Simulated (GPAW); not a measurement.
# TiSe2 (P-3m1) in GPAW: single point with PBE

Aim: the single point of TiSe2 with PBE.

The COD entry that gives the cell may itself be a prediction, so a difference from it is no test against experiment.

All numbers are computed with GPAW 26.7.0; they aren't measurements. Logs are shortened: lines on timing, memory, paths and dates and some standing lists are left out, and cuts for length are marked. The log counts tension as positive stress, the text compression.

## (1) The undisturbed crystal

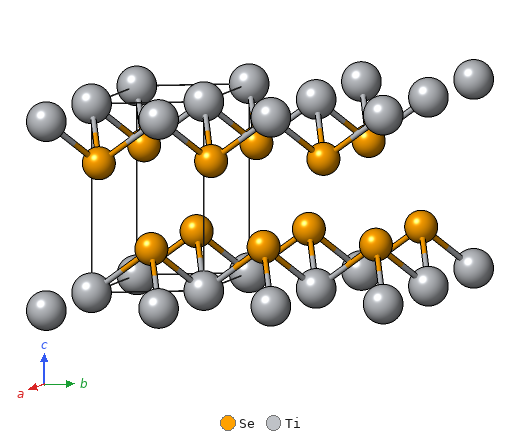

The structure, seen slightly off an axis (selenium orange, titanium light grey).

## (2) Single point, PBE (atoms moved at random, drawn with an rms of 0.05 Å)

The input, run.py:

```python
from ase.dft.bandgap import bandgap
from ase.io import read, write
from ase.units import GPa
from gpaw import GPAW, PW

atoms = read('POSCAR')

calc = GPAW(mode=PW(600),
            xc='PBE',
            kpts={'size': (9, 9, 5), 'gamma': True},
            occupations={'name': 'fermi-dirac', 'width': 0.05},
            nbands=24,
            convergence={'density': 1e-05, 'energy': 1e-05},
            maxiter=150,
            txt='gpaw.txt')
atoms.calc = calc
energy = atoms.get_potential_energy()
forces = atoms.get_forces()
stress = atoms.get_stress()
calc.write('gs.gpw')
write('result.traj', atoms)
print(f'Energy: {energy:.6f} eV')
print('Forces (eV/A):')
print(forces.round(4))
print('Stress (GPa):', (stress / GPa).round(3))
print('Fermi level:', round(calc.get_fermi_level(), 4), 'eV')
print(f'Gap: {bandgap(calc)[0]:.4f} eV, direct: {bandgap(calc, direct=True)[0]:.4f} eV')
```

The input, POSCAR:

```
TiSe2
1.0
    3.5360000000      0.0000000000      0.0000000000
   -1.7680000000      3.0622658278      0.0000000000
    0.0000000000      0.0000000000      6.0040000000
Se Ti
2 1
Direct
    0.6790890000      0.3372840000      0.7430040000
    0.3342420000      0.6720990000      0.2554240000
   -0.0028520000     -0.0216690000      0.0042980000
```

Potentials or basis: GPAW PAW data sets (gpaw-data 1.2.1), pw.

Run with:

```bash
OMP_NUM_THREADS=1 python run.py
```

gpaw.txt:

```text
__  _  _
 | _ |_)|_||  |
 |__||  | ||/\| - 26.7.0

Input parameters:
  mode=PW(ecut=600.0),
  convergence={'density': 1e-05, 'energy': 1e-05},
  kpts=MonkhorstPack(size=(9, 9, 5), gamma=True),
  maxiter=150,
  nbands=24,
  occupations=Occupations(name='fermi-dirac', width=0.05),
  xc=XC(name='PBE')

Diagonalizing LCAO Hamiltonian
Converting LCAO to pw mode

            Se

         Se

       Ti

Atoms  # Å, Bohr magnetons
|   | symbol |         x |         y |        z |    initial magnetic moments |
|---|--------|-----------|-----------|----------|-----------------------------|
| 0 |     Se |  1.804941 |  1.032853 | 4.460996 | ( 0.0000,  0.0000,  0.0000) |
| 1 |     Se | -0.006391 |  2.058146 | 1.533566 | ( 0.0000,  0.0000,  0.0000) |
| 2 |     Ti |  0.028226 | -0.066356 | 0.025805 | ( 0.0000,  0.0000,  0.0000) |

Unit cell  # Å
| periodic |         x |        y |        z |  lengths |     angles |
|----------|-----------|----------|----------|----------|------------|
|      yes |  3.536000 | 0.000000 | 0.000000 | 3.536000 |  90.000000 |
|      yes | -1.768000 | 3.062266 | 0.000000 | 3.536000 |  90.000000 |
|      yes |  0.000000 | 0.000000 | 6.004000 | 6.004000 | 120.000000 |

Number of symmetries: 1
Symmetry operations  # r_c * U_cc + t_c -> r_c
|   | kind |            matrix            |
|---|------|------------------------------|
| 0 |  E   |  1, 0, 0,  0, 1, 0,  0, 0, 1 |

BZ-sampling:
  Number of BZ points: 405
  Number of IBZ points: 203

  Monkhorst-Pack size: [9, 9, 5]
  Monkhorst-Pack shift: [0, 0, 0]

K-points  # in reciprocal-cell coordinates
|     |                                coordinates |     weight |
|-----|--------------------------------------------|------------|
|   0 | (  0.00000000,   0.00000000,   0.00000000) | 0.00246914 |
|   1 | (  0.00000000,   0.00000000,   0.20000000) | 0.00493827 |
|   2 | (  0.00000000,   0.00000000,   0.40000000) | 0.00493827 |
|   3 | (  0.00000000,   0.11111111,  -0.40000000) | 0.00493827 |
|   4 | (  0.00000000,   0.11111111,  -0.20000000) | 0.00493827 |
|   5 | (  0.00000000,   0.11111111,   0.00000000) | 0.00493827 |
|   6 | (  0.00000000,   0.11111111,   0.20000000) | 0.00493827 |
|   7 | (  0.00000000,   0.11111111,   0.40000000) | 0.00493827 |
|   8 | (  0.00000000,   0.22222222,  -0.40000000) | 0.00493827 |
|   9 | (  0.00000000,   0.22222222,  -0.20000000) | 0.00493827 |
| ... |                                            |            |
| 202 | (  0.44444444,   0.44444444,   0.40000000) | 0.00493827 |

Plane wave coefficients: 2193
Cutoff: 600.0 eV

Spin-components: 1 (collinear spins)
Bands:           24
Projectors:      16
Spin-degeneracy: 2
Datatype:        complex128

Parallelization:
  kpt:    1
  domain: 1
  band:   1

Density:
  Valence electrons: 24.0
  Components: 1
  Grid points: [20 20 35]
  Charge: 0.0  # |e|

Potential:
  Grid points: [20 20 35]

species:
  Se:
    name:    Selenium
    Z:       34.0
    valence: 6
    core:    28
    charge:  0.0  # [|e|]
    compensation charges:
      type: gauss
      rc: 0.27  # [Å]
      lmax: 2
    cutoffs:
      filter: 1.77  # [Å]
      core: 2.67  # [Å]
    projectors
    | kind |    occ | energy [eV] | rcut [Å] |
    |------|--------|-------------|----------|
    |   4s |  2.000 |     -17.277 |    0.847 |
    |   4p |  4.000 |      -6.512 |    1.005 |
    |    s |        |       9.935 |    0.847 |
    |    p |        |      20.699 |    1.005 |
    |    d |        |       0.000 |    0.847 |

    Using partial waves for Se as LCAO basis

  Ti:
    name:    Titanium
    Z:       22.0
    valence: 12
    core:    10
    charge:  0.0  # [|e|]
    compensation charges:
      type: gauss
      rc: 0.38  # [Å]
      lmax: 2
    cutoffs:
      filter: 2.23  # [Å]
      core: 1.02  # [Å]
    projectors
    | kind |    occ | energy [eV] | rcut [Å] |
    |------|--------|-------------|----------|
    |   3s |  2.000 |     -62.623 |    1.270 |
    |   4s |  2.000 |      -4.466 |    1.270 |
    |   3p |  6.000 |     -38.862 |    1.058 |
    |   4p |  0.000 |      -1.466 |    1.058 |
    |   3d |  2.000 |      -4.258 |    1.058 |
    |    d |        |      22.953 |    1.058 |

    Using partial waves for Ti as LCAO basis

Reference energy: -155431.078543  # eV

eigensolver:
  PPCG
  Converge bands: occupied
  niter=2

density mixing:
  MSR1-Mixer
  Pratt-step length: 0.05
  Maximum mixing coefficient: 0.75
  Old densities: 10
  SVD Regularization: 0.005
  Good broyden scale: 1.0
  Trust region scale: 1.0
  Backstep threshold: 4.0
  History deletion threshold: 6.0
  Fourier metric: weight=20.0, sigma=0.015

occupation numbers:
  Fermi-Dirac:
    width: 0.0500  # eV

poisson solver:
  ecut: 4800.0  # eV

xc functional:
  name: PBE with 2 nearest neighbor stencil

convergence criteria:
[... 6 lines left out ...]
|iter     | |      energy | eigst |  dens |
|---------|-|-------------|-------|-------|
|iter:   1| |  -17.355703 | -0.11 |       |
|iter:   2| |  -17.225147 | -2.47 | -1.14 |
|iter:   3| |  -16.978693 | -2.03 | -1.20 |
|iter:   4| |  -16.969574 | -2.74 | -1.51 |
|iter:   5| |  -16.980575 | -3.25 | -1.84 |
|iter:   6| |  -16.973014 | -3.89 | -2.03 |
|iter:   7| |  -16.973021 | -5.41 | -2.98 |
|iter:   8| |  -16.973025c| -6.04 | -3.43 |
|iter:   9| |  -16.973026c| -7.27 | -4.14 |
|iter:  10| |  -16.973025c| -7.81c| -4.36 |
|iter:  11| |  -16.973025c| -8.14c| -4.96 |
|iter:  12| |  -16.973025c| -8.79c| -5.63c|

Converged in 12 steps
Energy contributions relative to reference atoms: (reference = -155431.078543)

Energy contributions:
  Kinetic:          24.856798
  Coulomb:         -25.880755
  Zero:              0.014301
  External:          0.000000
  Xc:              -15.959690
  Entropy:          -0.007361
  Spinorbit:         0.000000
  ----------------------------
  Free energy:     -16.976706
  Extrapolated:    -16.973025

dipole moment: (6.104681, 9.064717, -18.592313)  # |e|*Ang

Fermi level: 6.369
Eigenvalues  # (at kpt = [0.000, 0.000, 0.000])
| band index |      eig [eV] | occ [0-2] |
|------------|---------------|-----------|
|          0 |       -51.249 |     2.000 |
|          1 |       -27.485 |     2.000 |
|          2 |       -27.479 |     2.000 |
|          3 |       -27.475 |     2.000 |
|          4 |        -7.601 |     2.000 |
|          5 |        -6.172 |     2.000 |
[... 9 lines left out ...]
|         15 |         9.579 |     0.000 |
|         16 |         9.674 |     0.000 |
|        ... |               |           |
|         23 |        18.686 |     0.000 |

No gap
No difference between direct/indirect transitions

Forces  # eV/Ang
|        x |        y |        z |
|----------|----------|----------|
| -0.08914 | -0.11742 |  0.12187 |  # Se   0
|  0.17400 | -0.17242 |  0.26788 |  # Se   1
| -0.08481 |  0.28979 | -0.38982 |  # Ti   2

Stress tensor  # eV/Ang^3
|         x |         y |         z |
|-----------|-----------|-----------|
| -0.007812 |  0.001764 | -0.005805 |
|  0.001764 | -0.005415 |  0.001026 |
| -0.005805 |  0.001026 | -0.013133 |

# Writing to gs.gpw (mode='')
```

It took 5.2 min on 1 thread of Arm Neoverse N1, shared host; peak memory 0.41 GiB.

Results:

* Free energy: -16.9767 eV
* Pressure: 1.4 GPa
* Largest force: 0.493 eV/Å
* Band gap on the k mesh: none (metal or under the smearing width)

Forces on the atoms (eV/Å):
```
Se  -0.089 -0.117  0.122
Se   0.174 -0.172  0.268
Ti  -0.085  0.290 -0.390
```

Stress tensor (GPa, compression positive):
```
 1.25 -0.28  0.93
-0.28  0.87 -0.16
 0.93 -0.16  2.10
```

Levels at points of the mesh, in eV from the Fermi level:
```tsv
k point	band 9	band 10	band 11	band 12	band 13	band 14	band 15	band 16
(0.00, 0.00, 0.00)	-2.30	0.12	0.16	0.20	0.60	0.71	0.81	3.21
```
